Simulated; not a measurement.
System: O on P in GaP.

Starting cell:
```xyz
2
Lattice="0.0000 2.7526 2.7526 2.7526 0.0000 2.7526 2.7526 2.7526 0.0000" Properties=species:S:1:pos:R:3 pbc="T T T"
Ga    0.0000    0.0000    0.0000
P     1.3763    1.3763    1.3763
```

Calculation: plane-wave DFT with PAW datasets, no spin-orbit coupling: charge states of a defect in a supercell, each relaxed, energies with the Fermi level at the host's valence band top, point-charge and alignment terms added, levels over that top; states with a carrier in a band of the host get no energy and no level, and a charge is named only where none of them lies lower; host gap over the whole zone. Level: PBE.

- host atoms in supercell: 32
- wave cutoff: 420 eV
- k mesh: 2×2×2
- k shift: (0.5, 0.5, 0.5) (mesh steps)
- xc grid: 2
- gaussian smearing: 0.02 eV
- start displacement: 0 Å
- electrons started on: no chosen atoms
- host gap: 1.583 eV

Describe the result: the formation energy of each charge state against the Fermi level.

The stable charge changes at 0.76 eV (+1/0) above the valence band top. Of the charges run, the lowest is +1 at the valence band top, 0 at mid-gap and 0 at the conduction band bottom, 1.58 eV higher. With the Fermi level at mid-gap the formation energy is −0.3 eV against the elements' standard states.

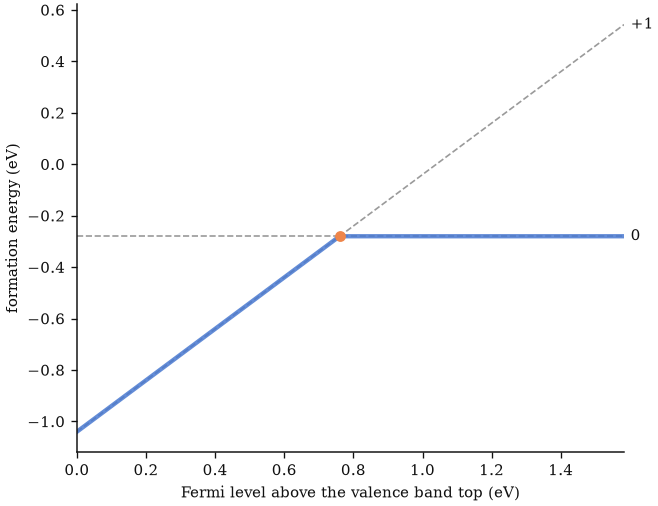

The thick line follows the lowest charge state; the axis spans the host's computed gap.

Caveats: fractional moment from partly filled bands; no random start, atoms held to the supercell's symmetry; potential alignment in doubt; small supercell.

Wall-clock times with 32 atoms in the input: PBE single point, 6.5 s; PBE relaxation (2 runs), 23 to 72 s each. They ran on 8 threads of Arm Neoverse V1. Launch command: `dft run input.yaml --threads 8 --pin off --max-ram 16384MiB --backend cpu --events-out ev --progress --plain --runs-dir out`. This isn't a like-for-like benchmark. The machines were shared, and the program was a development build.
